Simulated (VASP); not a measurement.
**Geometry relaxation, with input and output: Cu (part 2 of 2)**

Continued. System: Cu (2 atoms in the cell). Method: Kohn-Sham DFT of a periodic cell, r2SCAN, VASP PAW PBE potentials, recommended, no spin polarisation (VASP 6.6.1); cutoff 600 eV, 10×10×6 k-mesh, fermi-dirac of 0.05 eV. The structure derives from a Materials Project entry.

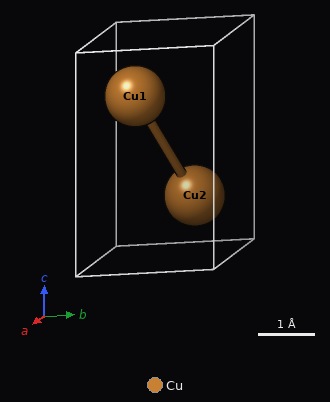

Figure 1. The geometry at step 3 of the log (ball-and-stick view of the cell of the calculation, seen slightly off an axis; atoms are numbered from 1 in the order of the input).

## Parts of OUTCAR, continued
```
  FORCE on cell =-STRESS in cart. coord.  units (eV):
  Direction    XX          YY          ZZ          XY          YZ          ZX
  --------------------------------------------------------------------------------------
  -------------------------------------------------------------------------------------
  Total       -0.2394381     -0.2394381     -0.2591478      0.0000000     -0.0000000      0.0000000
  in kB      -16.4686614    -16.4686614    -17.8243071      0.0000000     -0.0000000      0.0000000
  external PRESSURE =     -16.9205433 kB  Pullay stress =       0.0000000 kB

 VOLUME and BASIS-vectors are now :
 -----------------------------------------------------------------------------
  energy-cutoff  :      600.00
  volume of cell :       23.29
      direct lattice vectors                 reciprocal lattice vectors
     2.550627818  0.000000000  0.000000000     0.392060336  0.226356141  0.000000000
    -1.275313909  2.208908486 -0.000000000     0.000000000  0.452712281  0.000000000
     0.000000000 -0.000000000  4.134477980     0.000000000  0.000000000  0.241868503

 POSITION                                       TOTAL-FORCE (eV/Angst)
 -----------------------------------------------------------------------------------
      1.27531      0.73630      3.10086        -0.000000      0.000000      0.000000
     -0.00000      1.47261      1.03362         0.000000     -0.000000     -0.000000
 -----------------------------------------------------------------------------------
    total drift:                               -0.000000      0.000000     -0.000000

  FREE ENERGIE OF THE ION-ELECTRON SYSTEM (eV)
  ---------------------------------------------------
  free  energy   TOTEN  =       -21.6187952525 eV

  energy  without entropy=      -21.6114457643  energy(sigma->0) =      -21.61512051

--------------------------------------- Ionic step        3  -------------------------------------------

 number of electron      21.9999995 magnetization

------------------------ aborting loop because EDIFF is reached ----------------------------------------

  FORCE on cell =-STRESS in cart. coord.  units (eV):
  Direction    XX          YY          ZZ          XY          YZ          ZX
  --------------------------------------------------------------------------------------
  -------------------------------------------------------------------------------------
  Total        0.0094115      0.0094115     -0.0279149     -0.0000000      0.0000000      0.0000000
  in kB        0.6545218      0.6545218     -1.9413299     -0.0000000      0.0000000      0.0000000
  external PRESSURE =      -0.2107621 kB  Pullay stress =       0.0000000 kB

 VOLUME and BASIS-vectors are now :
 -----------------------------------------------------------------------------
  energy-cutoff  :      600.00
  volume of cell :       23.04
      direct lattice vectors                 reciprocal lattice vectors
     2.540644079  0.000000000  0.000000000     0.393600980  0.227245632  0.000000000
    -1.270322039  2.200262314 -0.000000000     0.000000000  0.454491264  0.000000000
     0.000000000 -0.000000000  4.121247588     0.000000000  0.000000000  0.242644971

 POSITION                                       TOTAL-FORCE (eV/Angst)
 -----------------------------------------------------------------------------------
      1.27032      0.73342      3.09094        -0.000000     -0.000000      0.000000
     -0.00000      1.46684      1.03031         0.000000      0.000000     -0.000000
 -----------------------------------------------------------------------------------
    total drift:                               -0.000000      0.000000     -0.000000

  FREE ENERGIE OF THE ION-ELECTRON SYSTEM (eV)
  ---------------------------------------------------
  free  energy   TOTEN  =       -21.6200889013 eV

  energy  without entropy=      -21.6127842383  energy(sigma->0) =      -21.61643657

--------------------------------------- Ionic step        4  -------------------------------------------

 number of electron      21.9999995 magnetization

------------------------ aborting loop because EDIFF is reached ----------------------------------------

  FORCE on cell =-STRESS in cart. coord.  units (eV):
  Direction    XX          YY          ZZ          XY          YZ          ZX
  --------------------------------------------------------------------------------------
  -------------------------------------------------------------------------------------
  Total        0.0088406      0.0088406     -0.0287374      0.0000000      0.0000000      0.0000000
  in kB        0.6149038      0.6149038     -1.9988254      0.0000000      0.0000000      0.0000000
  external PRESSURE =      -0.2563392 kB  Pullay stress =       0.0000000 kB

 VOLUME and BASIS-vectors are now :
 -----------------------------------------------------------------------------
  energy-cutoff  :      600.00
  volume of cell :       23.03
      direct lattice vectors                 reciprocal lattice vectors
     2.540513131  0.000000000  0.000000000     0.393621268  0.227257345  0.000000000
    -1.270256565  2.200148910 -0.000000000     0.000000000  0.454514690  0.000000000
     0.000000000 -0.000000000  4.121074056     0.000000000  0.000000000  0.242655188

 POSITION                                       TOTAL-FORCE (eV/Angst)
 -----------------------------------------------------------------------------------
      1.27026      0.73338      3.09081        -0.000000      0.000000      0.000000
     -0.00000      1.46677      1.03027         0.000000     -0.000000     -0.000000
 -----------------------------------------------------------------------------------
    total drift:                               -0.000000      0.000000     -0.000000

  FREE ENERGIE OF THE ION-ELECTRON SYSTEM (eV)
  ---------------------------------------------------
  free  energy   TOTEN  =       -21.6200880753 eV

  energy  without entropy=      -21.6127838925  energy(sigma->0) =      -21.61643598

--------------------------------------- Ionic step        5  -------------------------------------------

 number of electron      21.9999993 magnetization

------------------------ aborting loop because EDIFF is reached ----------------------------------------

  FORCE on cell =-STRESS in cart. coord.  units (eV):
  Direction    XX          YY          ZZ          XY          YZ          ZX
  --------------------------------------------------------------------------------------
  -------------------------------------------------------------------------------------
  Total        0.0975144      0.0975144      0.0546520      0.0000000      0.0000000      0.0000000
  in kB        6.8067719      6.8067719      3.8148567      0.0000000      0.0000000      0.0000000
  external PRESSURE =       5.8094668 kB  Pullay stress =       0.0000000 kB

 VOLUME and BASIS-vectors are now :
 -----------------------------------------------------------------------------
  energy-cutoff  :      600.00
  volume of cell :       22.95
      direct lattice vectors                 reciprocal lattice vectors
     2.537304900  0.000000000  0.000000000     0.394118972  0.227544695  0.000000000
    -1.268652450  2.197370501 -0.000000000     0.000000000  0.455089390  0.000000000
     0.000000000 -0.000000000  4.116822528     0.000000000  0.000000000  0.242905783

 POSITION                                       TOTAL-FORCE (eV/Angst)
 -----------------------------------------------------------------------------------
      1.26865      0.73246      3.08762         0.000000      0.000000      0.000000
     -0.00000      1.46491      1.02921        -0.000000     -0.000000      0.000000
 -----------------------------------------------------------------------------------
    total drift:                               -0.000000      0.000000     -0.000000

  FREE ENERGIE OF THE ION-ELECTRON SYSTEM (eV)
  ---------------------------------------------------
  free  energy   TOTEN  =       -21.6199048788 eV

  energy  without entropy=      -21.6126100692  energy(sigma->0) =      -21.61625747

--------------------------------------- Ionic step        6  -------------------------------------------

 number of electron      21.9999995 magnetization

------------------------ aborting loop because EDIFF is reached ----------------------------------------

  FORCE on cell =-STRESS in cart. coord.  units (eV):
  Direction    XX          YY          ZZ          XY          YZ          ZX
  --------------------------------------------------------------------------------------
  -------------------------------------------------------------------------------------
  Total        0.0128538      0.0128538     -0.0249764      0.0000000      0.0000000      0.0000000
  in kB        0.8941725      0.8941725     -1.7374773      0.0000000      0.0000000      0.0000000
  external PRESSURE =       0.0169559 kB  Pullay stress =       0.0000000 kB

 VOLUME and BASIS-vectors are now :
 -----------------------------------------------------------------------------
  energy-cutoff  :      600.00
  volume of cell :       23.03
      direct lattice vectors                 reciprocal lattice vectors
     2.540384801  0.000000000  0.000000000     0.393641152  0.227268825  0.000000000
    -1.270192401  2.200037773 -0.000000000     0.000000000  0.454537650  0.000000000
     0.000000000 -0.000000000  4.120903995     0.000000000  0.000000000  0.242665202

 POSITION                                       TOTAL-FORCE (eV/Angst)
 -----------------------------------------------------------------------------------
      1.27019      0.73335      3.09068        -0.000000     -0.000000      0.000000
     -0.00000      1.46669      1.03023         0.000000      0.000000     -0.000000
 -----------------------------------------------------------------------------------
    total drift:                               -0.000000      0.000000     -0.000000

  FREE ENERGIE OF THE ION-ELECTRON SYSTEM (eV)
  ---------------------------------------------------
  free  energy   TOTEN  =       -21.6200863276 eV

  energy  without entropy=      -21.6127826255  energy(sigma->0) =      -21.61643448

--------------------------------------- Ionic step        7  -------------------------------------------

 number of electron      21.9999994 magnetization

 Free energy of the ion-electron system (eV)
  ---------------------------------------------------
  ext. energy  EPLUGINS =         0.00000000
  ---------------------------------------------------
  free energy    TOTEN  =       -21.62010074 eV

  energy without entropy =      -21.61283144  energy(sigma->0) =      -21.61646609

 E-fermi :   7.6237     XC(G=0): -13.9138     alpha+bet :-13.7679

 val. band max:        7.5723164243   @ k =   0.5000   0.0000   0.1667
 cond. band min:       7.6319794660   @ k =   0.3000   0.0000   0.3333
 fundamental gap:      0.0596630417
 Fermi energy:         7.6237314650

 k-point     1 :       0.0000    0.0000    0.0000
  band No.  band energies     occupation
      1      -2.1562      2.00000
      2       2.3422      2.00000
      3       4.5194      2.00000
      4       4.5533      2.00000
      5       4.5535      2.00000
      6       4.7792      2.00000
      7       4.7794      2.00000
      8       5.0440      2.00000
      9       5.0440      2.00000
     10       5.8496      2.00000
     11       5.8496      2.00000
     12       6.6685      2.00000
     13      11.9225      0.00000
     14      29.9671      0.00000
     15      30.7037      0.00000

 k-point     2 :       0.1000   -0.0000    0.0000
  band No.  band energies     occupation
      1      -1.8170      2.00000
      2       2.5275      2.00000
      3       4.3327      2.00000
      4       4.6750      2.00000
      5       4.6849      2.00000
      6       4.7474      2.00000
      7       4.8417      2.00000
      8       4.8862      2.00000
      9       4.9718      2.00000
     10       5.1710      2.00000
     11       5.8781      2.00000
     12       7.8207      0.03821
     13      12.0168      0.00000
     14      25.9658      0.00000
     15      28.2324      0.00000

 k-point     3 :       0.2000   -0.0000    0.0000
  band No.  band energies     occupation
      1      -0.8353      2.00000
      2       2.9453      2.00000
      3       4.0901      2.00000
      4       4.0959      2.00000
      5       4.5666      2.00000
      6       4.8042      2.00000
      7       4.9363      2.00000
      8       5.0052      2.00000
      9       5.0066      2.00000
     10       5.1752      2.00000
     11       5.9321      2.00000
     12       9.6261      0.00000
     13      12.3505      0.00000
     14      20.9704      0.00000
     15      25.5648      0.00000

 k-point     4 :       0.3000    0.0000    0.0000
  band No.  band energies     occupation
      1       0.6320      2.00000
      2       3.1349      2.00000
      3       3.5230      2.00000
      4       4.0168      2.00000
      5       4.5616      2.00000
      6       4.6224      2.00000
      7       4.7626      2.00000
      8       5.4436      2.00000
      9       5.4798      2.00000
     10       5.5559      2.00000
     11       5.9747      2.00000
     12      11.7715      0.00000
     13      12.9498      0.00000
     14      16.5929      0.00000
     15      23.4449      0.00000

 k-point     5 :       0.4000   -0.0000    0.0000
  band No.  band energies     occupation
      1       2.0566      2.00000
      2       2.9860      2.00000
      3       3.1930      2.00000
      4       4.2062      2.00000
      5       4.4881      2.00000
      6       4.6279      2.00000
      7       4.7476      2.00000
      8       5.8077      2.00000
      9       5.9021      2.00000
     10       5.9975      2.00000
     11       6.3676      2.00000
     12      11.7052      0.00000
     13      14.1785      0.00000
     14      15.3200      0.00000
     15      21.1342      0.00000

 [... the levels of 18 k-points are left out ...]

 k-point    24 :       0.4000    0.1000    0.1667
  band No.  band energies     occupation
      1       2.5353      2.00000
      2       3.0182      2.00000
      3       3.3851      2.00000
      4       3.8140      2.00000
      5       4.4256      2.00000
      6       4.8748      2.00000
      7       5.0312      2.00000
      8       5.7946      2.00000
      9       5.8889      2.00000
     10       5.9901      2.00000
     11       7.4413      1.94929
     12      10.2999      0.00000
     13      13.9859      0.00000
     14      16.4592      0.00000
     15      19.4726      0.00000

 [... further k-points ...]

------------------------ aborting loop because EDIFF is reached ----------------------------------------

  FORCE on cell =-STRESS in cart. coord.  units (eV):
  Direction    XX          YY          ZZ          XY          YZ          ZX
  --------------------------------------------------------------------------------------
  -------------------------------------------------------------------------------------
  Total        0.0094174      0.0094174     -0.0087263     -0.0000000      0.0000000      0.0000000
  in kB        0.6551316      0.6551316     -0.6070533     -0.0000000      0.0000000      0.0000000
  external PRESSURE =       0.2344033 kB  Pullay stress =       0.0000000 kB

 VOLUME and BASIS-vectors are now :
 -----------------------------------------------------------------------------
  energy-cutoff  :      600.00
  volume of cell :       23.03
      direct lattice vectors                 reciprocal lattice vectors
     2.541038923  0.000000000  0.000000000     0.393539820  0.227210321  0.000000000
    -1.270519462  2.200604260  0.000000000    -0.000000000  0.454420642  0.000000000
     0.000000000 -0.000000000  4.118681381     0.000000000 -0.000000000  0.242796154

 POSITION                                       TOTAL-FORCE (eV/Angst)
 -----------------------------------------------------------------------------------
      1.27052      0.73353      3.08901         0.000000      0.000000      0.000000
     -0.00000      1.46707      1.02967         0.000000     -0.000000     -0.000000
 -----------------------------------------------------------------------------------
    total drift:                               -0.000000      0.000000     -0.000000

  FREE ENERGIE OF THE ION-ELECTRON SYSTEM (eV)
  ---------------------------------------------------
  free  energy   TOTEN  =       -21.6201007383 eV

  energy  without entropy=      -21.6128314416  energy(sigma->0) =      -21.61646609

 reached required accuracy - stopping structural energy minimisation
```

## CONTCAR
```
Cu
   1.00000000000000
     2.5410389232178652    0.0000000000000000    0.0000000000000000
    -1.2705194616089326    2.2006042595194439    0.0000000000000000
     0.0000000000000000   -0.0000000000000000    4.1186813805642259
  Cu
     2
Direct
     0.6666666667000030    0.3333333332999970    0.7500000000000000
     0.3333333332999970    0.6666666667000030    0.2500000000000000

  0.00000000E+00  0.00000000E+00  0.00000000E+00
  0.00000000E+00  0.00000000E+00  0.00000000E+00
```

## Trajectory as extended XYZ (Å, eV, eV/Å), 7 frames, from step=0 to step=6
```
2
Lattice="2.5341 0.0000 0.0000 -1.2670 2.1946 0.0000 0.0000 0.0000 4.1126" Properties=species:S:1:pos:R:3:forces:R:3 step=0 energy=-21.61943
Cu    1.2670    0.7315    3.0844    0.0000   0.0000   0.0000
Cu    0.0000    1.4631    1.0281    0.0000   0.0000   0.0000
2
Lattice="2.5506 0.0000 0.0000 -1.2753 2.2089 -0.0000 0.0000 -0.0000 4.1345" Properties=species:S:1:pos:R:3:forces:R:3 step=1 energy=-21.61880
Cu    1.2753    0.7363    3.1009    0.0000   0.0000   0.0000
Cu    0.0000    1.4726    1.0336    0.0000   0.0000   0.0000
2
Lattice="2.5406 0.0000 0.0000 -1.2703 2.2003 -0.0000 0.0000 -0.0000 4.1212" Properties=species:S:1:pos:R:3:forces:R:3 step=2 energy=-21.62009
Cu    1.2703    0.7334    3.0909    0.0000   0.0000   0.0000
Cu    0.0000    1.4668    1.0303    0.0000   0.0000   0.0000
2
Lattice="2.5405 0.0000 0.0000 -1.2703 2.2001 -0.0000 0.0000 -0.0000 4.1211" Properties=species:S:1:pos:R:3:forces:R:3 step=3 energy=-21.62009
Cu    1.2703    0.7334    3.0908    0.0000   0.0000   0.0000
Cu    0.0000    1.4668    1.0303    0.0000   0.0000   0.0000
2
Lattice="2.5373 0.0000 0.0000 -1.2687 2.1974 -0.0000 0.0000 -0.0000 4.1168" Properties=species:S:1:pos:R:3:forces:R:3 step=4 energy=-21.61990
Cu    1.2687    0.7325    3.0876    0.0000   0.0000   0.0000
Cu    0.0000    1.4649    1.0292    0.0000   0.0000   0.0000
2
Lattice="2.5404 0.0000 0.0000 -1.2702 2.2000 -0.0000 0.0000 -0.0000 4.1209" Properties=species:S:1:pos:R:3:forces:R:3 step=5 energy=-21.62009
Cu    1.2702    0.7333    3.0907    0.0000   0.0000   0.0000
Cu    0.0000    1.4667    1.0302    0.0000   0.0000   0.0000
2
Lattice="2.5410 0.0000 0.0000 -1.2705 2.2006 0.0000 0.0000 -0.0000 4.1187" Properties=species:S:1:pos:R:3:forces:R:3 step=6 energy=-21.62010
Cu    1.2705    0.7335    3.0890    0.0000   0.0000   0.0000
Cu    0.0000    1.4671    1.0297    0.0000   0.0000   0.0000
```

The run was set up as follows.

## INCAR
```
SYSTEM = Cu
  ALGO = Normal
  EDIFF = 1E-6
  EDIFFG = -0.005
  ENCUT = 600
  IBRION = 2
  ISIF = 3
  ISMEAR = -1
  LASPH = .TRUE.
  LCHARG = .FALSE.
  LMIXTAU = .TRUE.
  LREAL = .FALSE.
  LWAVE = .FALSE.
  METAGGA = R2SCAN
  NELM = 80
  NSW = 40
  PREC = Accurate
  SIGMA = 0.05
```

## KPOINTS
```
k-points
0
G
  10 10 6
  0 0 0
```

## POSCAR
```
Cu
1.0
    2.5340966698      0.0000000000      0.0000000000
   -1.2670483349      2.1945920917      0.0000000000
    0.0000000000      0.0000000000      4.1125710000
Cu
2
Direct
    0.6666666667      0.3333333333      0.7500000000
    0.3333333333      0.6666666667      0.2500000000
```

Launched with:
```bash
cat potpaw_PBE.64/Cu/POTCAR > POTCAR
mpirun -np 1 vasp_std > vasp.out
```

## Key numbers

| quantity | value |
| --- | --- |
| outcome | converged |
| space group (tolerance 0.01 Å) | P6₃/mmc (194) |
| electrons treated | 22 |
| free energy | −21.6201 eV |
| gap on the k-point mesh | none (metallic) |
| pressure | 0.02 GPa |
| final volume | 23.03 Å³ |
| largest force (length of the vector) at the end | under 0.001 eV/Å |
| final cell | a = 2.541 Å, b = 2.541 Å, c = 4.119 Å, α = 90.00°, β = 90.00°, γ = 120.00° |
| hardware | 1 thread of Intel Xeon @ 2.50GHz (Skylake/Cascade Lake), 176 GiB of memory available, shared host |
